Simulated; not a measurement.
# Calculations on CdF$_{2}$

Part 1: Relaxation

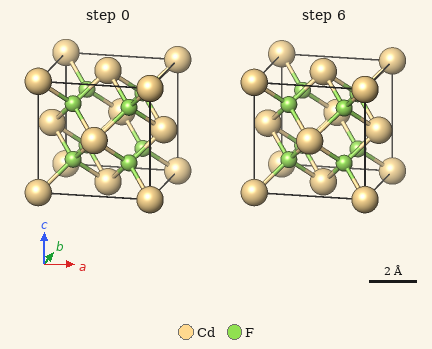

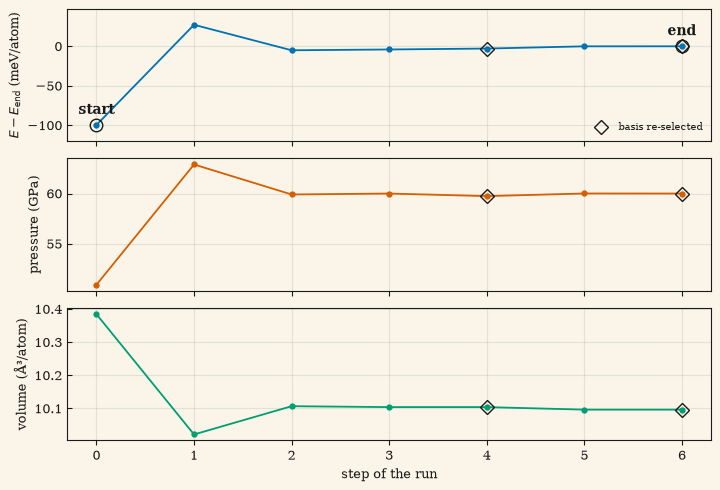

First and last geometry of a relaxation of solid CdF2 (set up in Fm-3m), with the history of the run. Style: ball-and-stick. Shown: the conventional cell (4 times the calculation's cell), slightly off an axis. Lengths and directions refer to the drawn axes.

Case: relaxed at 60 GPa.

The calculation used an electronic-structure code, DFT PBE, scalar-relativistic, plane waves, PAW. Settings: plane-wave cutoff 420 eV; k-point mesh 8 × 8 × 8; occupations gaussian; smearing width 0.02 eV; target pressure 60 GPa; no spin polarisation; cell and atoms relaxed; force threshold 0.008 eV/Å; at most 50 steps.

Did the run converge, and what did it change?

Answer. It converged. The atoms keep their places relative to the cell (all moves are under 0.005 Å). The drawn cell changes as follows: a = b = c 4.995 → 4.948 Å (−0.9 %); the volume changes by −2.8 %. Some distances before and after: Cd–F 2.163 → 2.143 Å. The space group stays Fm-3m (No. 225). Over 4 accepted moves (6 points after the start) the energy rises by 99.6 meV per atom. With the target pressure of 60 GPa, the enthalpy E + pV changes by −8.3 meV per atom. All forces vanish by symmetry, so only the cell relaxes. The pressure goes from 50.93 to 60.00 GPa. At 2 points the geometry stayed and the basis and grid were re-selected for the new cell (energy shift of 1.2 meV per atom at most each time). Cost: 7.8 s on 1 thread of Arm Neoverse V1 (shared host), peak memory 0.29 GiB.

```csv
step,"E − E(0), meV/atom","pressure, GPa","volume, Å³/atom",note
0,0.00,50.93,10.385,
1,126.78,62.89,10.022,
2,94.52,59.90,10.107,
3,95.54,60.00,10.104,
4,96.70,59.74,10.104,"same geometry, new basis"
5,99.52,60.00,10.096,
6,99.57,60.00,10.096,"same geometry, new basis"
```

Part 2: A change

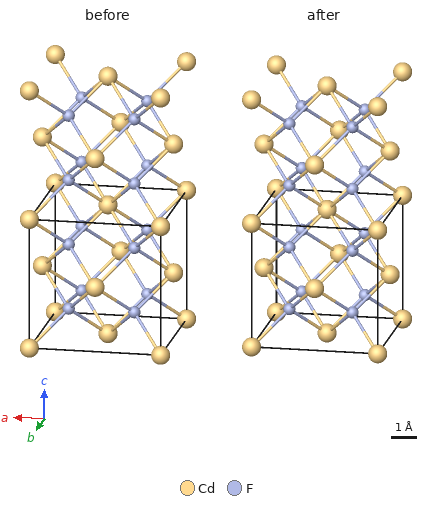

Left: solid CdF2 (set up in Fm-3m). Right: the same structure after one change, at the same scale. Style: ball-and-stick. Shown: the conventional cell (4 times the calculation's cell), repeated 1 × 1 × 2 with one cell outlined, from a free direction. Lengths and directions refer to the drawn axes.

Computed with DFT PBE, scalar-relativistic, plane waves, PAW. Settings: plane-wave cutoff 420 eV; k-point mesh 8 × 8 × 8; occupations gaussian; smearing width 0.02 eV; no spin polarisation.

The crystal is put under a hydrostatic pressure of 15 GPa. Cell and atoms are relaxed at that pressure.

Q: And its effect?

A: The drawn cell changes as follows: a = b = c 5.481 → 5.266 Å (−3.9 %); the volume changes by −11.4 %. The atoms keep their places relative to the cell (all moves are under 0.005 Å). Among the bonded contacts that change: Cd–F 2.374 → 2.280 Å. The space group stays Fm-3m (No. 225). The energy rises by 65.2 meV per atom. Pressure: 0.0 GPa before, 15.0 GPa after.

Part 3: Scan

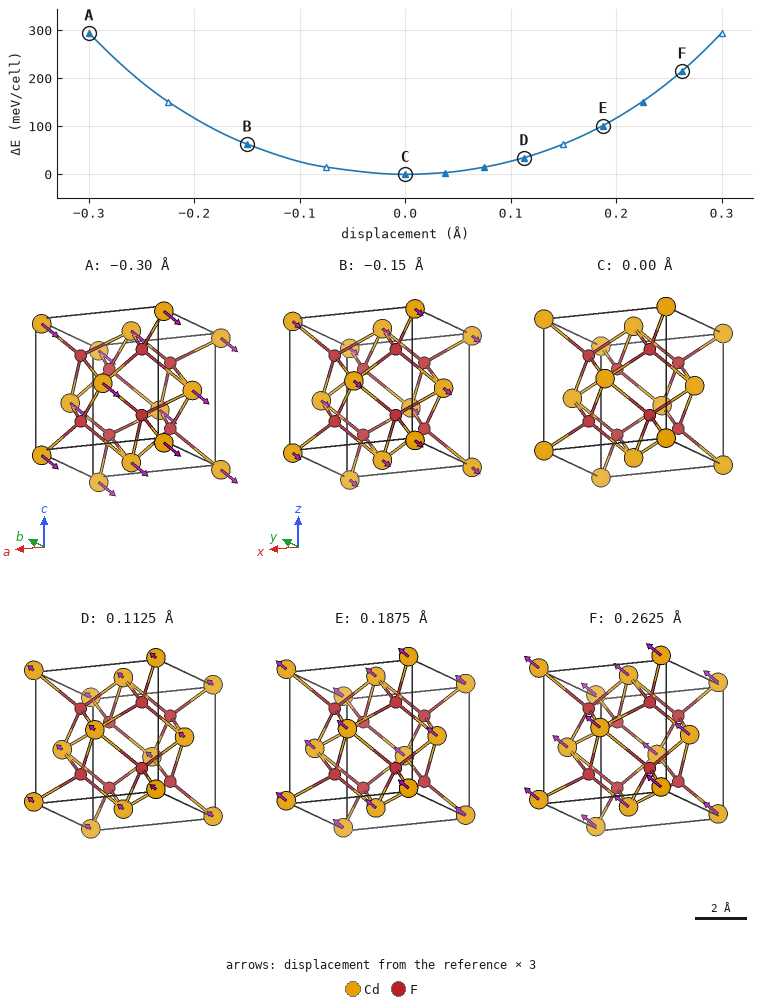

A scan of a crystal of CdF2 (Fm-3m): the whole Cd sublattice is shifted rigidly, along Cartesian [1 1 1], all else fixed. The lettered frames are marked on the plot. Hollow markers are points alike by symmetry, not computed again. Style: ball-and-stick. Shown: the conventional cell (4 times the calculation's cell), from a free direction. Purple arrows: displacements from the reference. Lengths and directions refer to the drawn axes.

Level of theory: DFT PBE, scalar-relativistic, plane waves, PAW. (plane-wave cutoff 420 eV; k-point mesh 8 × 8 × 8; occupations gaussian; smearing width 0.05 eV; no spin polarisation). Energies (free energies at the smearing named) are counted from the cell as listed in its source, which wasn't relaxed.

What does the scan show?

The lowest computed point lies at the displacement 0.00 Å (0.0 meV/cell). The end points stand at 294.9 meV/cell (−0.30 Å) and 294.9 meV/cell (0.30 Å). A fit over the points gives a curvature at zero of about 5.4 eV/Å² per cell. The well is symmetric. At the highest point the shortest interatomic distance is 2.03 Å, against 2.33 Å in the reference. The distortion takes the space group from Fm-3m to R3m.
